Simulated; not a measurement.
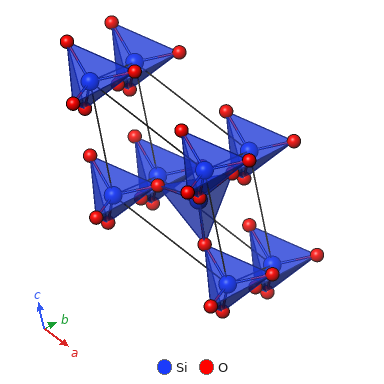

System: V on Si in SiO₂. The picture shows the cell.

The given structure:
```xyz
6
Lattice="-2.5131 2.5131 3.6859 2.5131 -2.5131 3.6859 2.5131 2.5131 -3.6859" Properties=species:S:1:pos:R:3 pbc="T T T"
Si    0.0000    0.0000    0.0000
Si    0.0000    2.5131    1.8430
O     0.4649    1.2566    0.9215
O     1.2566    2.9780    2.7644
O    -1.2566    2.0482    2.7644
O    -0.4649    3.7696    0.9215
```

How it was computed, with an electronic-structure code: plane-wave DFT with PAW datasets, no spin-orbit coupling: charge states of a defect in a supercell, each relaxed, energies with the Fermi level at the host's valence band top, point-charge and alignment terms added, levels over that top; states with a carrier in a band of the host get no energy and no level, and a charge is named only where none of them lies lower; host gap over the whole zone. Level: PBE.

```tsv
setting	value
host atoms in supercell	24
wave cutoff	420 eV
k mesh	2×2×2
k shift	(0.5, 0.5, 0.5) (mesh steps)
xc grid	2
gaussian smearing	0.02 eV
start displacement	0 Å
electrons started on	no chosen atoms
host gap	5.738 eV
```

What does the calculation give for the formation energy of each charge state against the Fermi level?

The stable charge changes at 2.51 eV (+1/0) above the valence band top. Of the charges run, the lowest is +1 at the valence band top, 0 at mid-gap and 0 at the conduction band bottom, 5.74 eV higher. With the Fermi level at mid-gap the formation energy is 2.1 eV against the elements' standard states.

```json
{"charge": "+1", "formation energy with the Fermi level at the valence band top (eV)": "-0.42"}
{"charge": "0", "formation energy with the Fermi level at the valence band top (eV)": "2.09"}
```

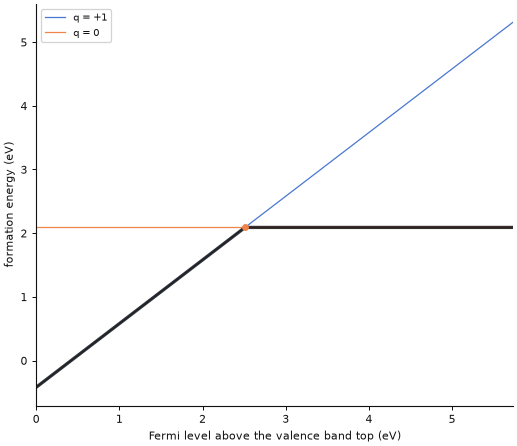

The thick line follows the lowest charge state; the axis spans the host's computed gap.

Caveats: net starting moment lost; no random start, atoms held to the supercell's symmetry; potential alignment in doubt; small supercell.

Wall times with 24 atoms in the input: PBE single point, 1.4 s; PBE relaxation (2 runs), 16 to 17 s each. They ran on 8 threads of Arm Neoverse V2. Launch command: `dft run input.yaml --threads 8 --pin off --max-ram 16384MiB --backend cpu --events-out ev --progress --plain --runs-dir out`. The times give a sense of scale, and aren't a controlled comparison. The machines were shared, and the program was a development build.
